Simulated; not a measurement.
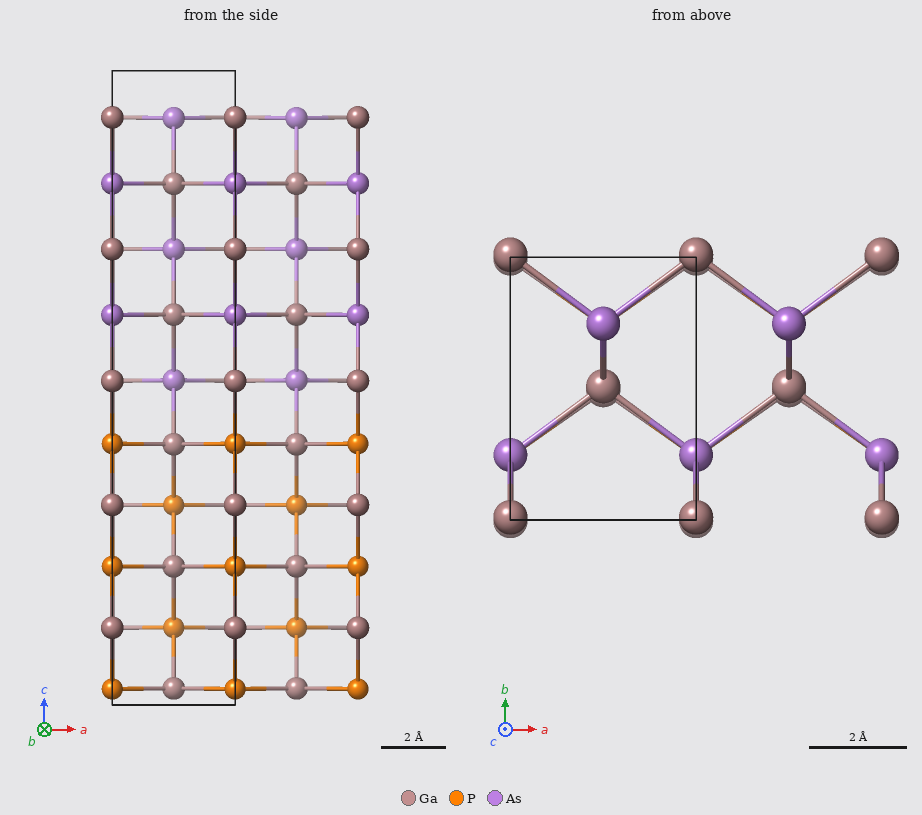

A ball-and-stick picture of a periodic stack of two materials, seen from the side and from above; the box is the simulation cell in a reduced setting, and 2×1 cells are drawn in the plane (a layer on the cell's face shows at both ends).

Q: Give the two components and their Miller indices.

A: GaP (1 1 0) (F-43m, 10 atoms) and GaAs (1 1 0) (F-43m, 10 atoms).

Q: Give the in-plane cell and the period of the stack.

A: The in-plane vectors are 3.85 and 5.44 Å long, those of GaP, to which GaAs is strained; the stack repeats after 19.9 Å.

The atoms and the stacking vector were relaxed with DFT PBEsol, scalar-relativistic, plane waves, PAW, the in-plane cell held. The two parents, named as they started, are listed structures, not always the stable forms, and thin layers can change their stacking on relaxation.

The PBEsol cell relaxation behind this (20 atoms in its input) took 17 min of wall time on 2 threads of Arm Neoverse V2, with a peak memory of 2.7 GiB. The host was shared with other jobs. The program was a development build.
